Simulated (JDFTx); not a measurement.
# YSe: 7 runs along one coordinate

System: YSe (Fm-3m, 2 atoms in the cell).
Method: Kohn-Sham DFT of a periodic cell, PBE, PseudoDojo-SR-PBE-0.5-standard, no spin polarisation (JDFTx 1.7.0 (patched build)).

The 7 runs differ only in the geometry, by an even scaling of the cell at fixed fractional positions. The structure derives from an entry of the Crystallography Open Database.

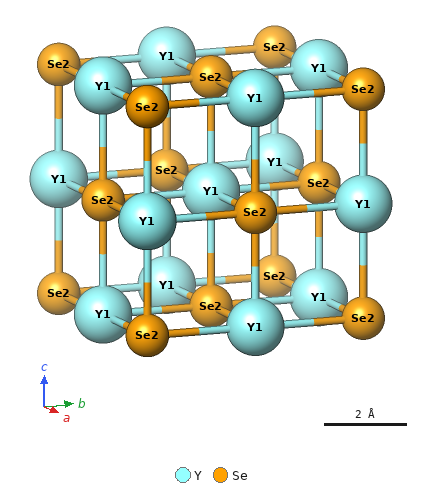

Figure 1. The structure of run 4 (ball-and-stick view of the cell 4 times as large as that of the calculation, set on its symmetry axes, seen slightly off an axis; atoms are numbered from 1 in the order of the input).

**Input of run 4**
```
lattice \
    0.0000000000     5.3885540444     5.3885540444 \
    5.3885540444     0.0000000000     5.3885540444 \
    5.3885540444     5.3885540444     0.0000000000
coords-type Lattice
ion Y      0.5000000000     0.5000000000     0.5000000000 1
ion Se     0.0000000000     0.0000000000     0.0000000000 1

ion-species pseudo/Y.upf
ion-species pseudo/Se.upf
elec-cutoff 43
elec-ex-corr gga-PBE
kpoint-folding 8 8 8
elec-smearing Fermi 0.0018374661
elec-n-bands 20
electronic-SCF nIterations 100 energyDiffThreshold 1e-08
electronic-minimize nIterations 30 energyDiffThreshold 1e-7
forces-output-coords Cartesian

dump-name run.$VAR
dump End Ecomponents EigStats BandEigs Kpoints Forces Stress
```

Command:
```bash
jdftx -c 1 -i YSe.in -o YSe.out
```

Lattice vectors (Å) and fractional positions of run 4:
```
   0.000000    2.851500    2.851500
   2.851500    0.000000    2.851500
   2.851500    2.851500    0.000000
Y   0.500000  0.500000  0.500000
Se  0.000000  0.000000  0.000000
```

Run 5 differs from it as follows:
```diff
-    0.0000000000     5.3885540444     5.3885540444 \
-    5.3885540444     0.0000000000     5.3885540444 \
-    5.3885540444     5.3885540444     0.0000000000
+    0.0000000000     5.4242408727     5.4242408727 \
+    5.4242408727     0.0000000000     5.4242408727 \
+    5.4242408727     5.4242408727     0.0000000000
```

**Results, with one run withheld**

```tsv
run	volume per atom (Å³)	free energy per atom, from the lowest run given (meV)	pressure (GPa)
1	21.795	61.24	9.52
2	22.258	37.15	7.14
3	22.722	19.60	5.00
4	23.186	7.94	3.07
5	23.649	?	?
6	24.113	0.00	−0.23
7	24.577	2.72	−1.64
```

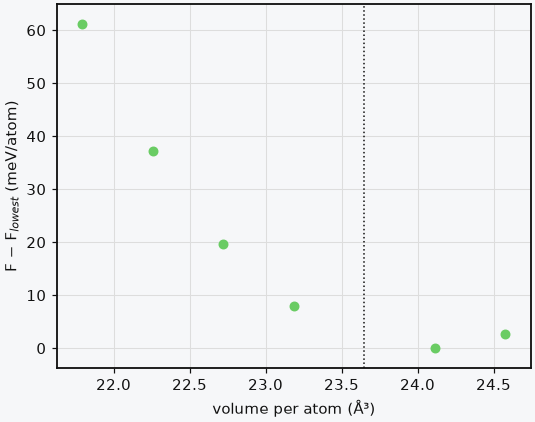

Figure 2. Free energy per atom of the runs given; the dotted line marks run 5.

Fit the runs given and predict run 5.

A cubic polynomial in V^(−2/3) (the Birch–Murnaghan form), fitted to the 6 runs given, misses them by at most 0.01 meV per atom. With x = V^(−2/3) − 0.12338 Å⁻², it reads F = 10.231 + 6167.8 x + 9.3175e+05 x² + 1.7574e+06 x³ (meV per atom). At run 5 it gives 1.59 meV per atom, and the run itself gives 1.59. The slope of the fit gives a pressure −dF/dV of 1.34 GPa there, and the run prints 1.33 GPa. The fit has its minimum at 24.045 Å³ per atom, where V d²F/dV² gives 78 GPa: the bulk modulus at this level, since symmetry fixes the shape and the positions.

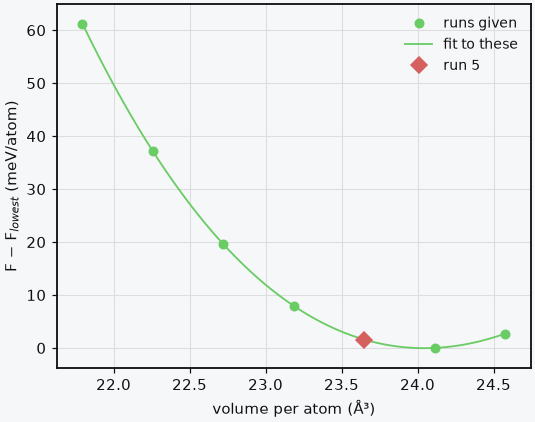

Figure 3. The fit and the withheld run.

**Some lines of the output (run 5)**
```
[...]
elec-smearing Fermi 0.00183747
unit cell volume = 319.188
     Etot =     -150.0488036428631631
        F =     -150.0492316178690260
	HOMO-LUMO gap: +0.003455
	Optical gap  : +0.004955 at state 1 ( [ +0.000000 +0.000000 +0.125000 ] spin 0 )
```

Time and hardware: 7 timed runs behind this (PBE equation of state; inputs of 2 atoms) took 1.7 to 1.9 min of wall time each (median 1.9 min), on one thread of Arm Neoverse V1. The hosts were shared with other jobs.
